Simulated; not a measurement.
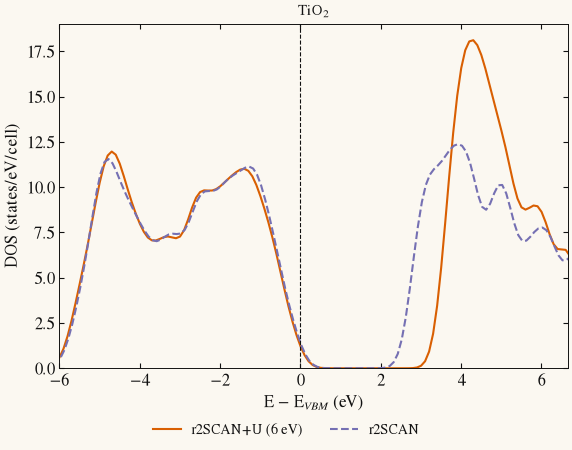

Total densities of states of TiO₂, space group P2_1/c, 12 atoms in the cell (a = 4.81 Å, b = 4.87 Å, c = 5.04 Å, α = 90.00°, β = 99.86°, γ = 90.00°), by two methods on the same cell. The DOS curves are built from the levels of the k mesh with Gaussians 0.55 eV wide, which also blur the band edges; ripples of that width can come from the mesh. Each is counted from its own valence-band top.

Question: What changes from one method to the other?

Answer: r2SCAN+U (6 eV) gives a gap of 3.46 eV and r2SCAN gives a gap of 2.66 eV.

Settings. r2SCAN+U (6 eV): Ti d U = 6 eV, built-in PAW, no spin polarisation, no spin-orbit coupling, 6×6×6 k mesh, 500 eV cutoff, Fermi-Dirac smearing of 0.05 eV. r2SCAN: built-in PAW, no spin polarisation, no spin-orbit coupling, 6×6×6 k mesh, 500 eV cutoff, Fermi-Dirac smearing of 0.05 eV.

Gaps are the smallest over all k points computed. The cell is at −2 GPa in r2SCAN and 5 GPa in r2SCAN+U (6 eV). The PAW data sets were made with another functional. The usual form of TiO2 is rutile or anatase. LDA, GGA and most meta-GGA functionals understate gaps.

Wall time of the runs with 12 atoms in the input: r2SCAN band structure, 38 s on 4 threads of AMD EPYC 7R43 (Zen 3); r2SCAN+U band structure, 49 s on 4 threads of Arm Neoverse V1. This isn't a like-for-like benchmark. The hosts were shared with other jobs. The program was a development build.
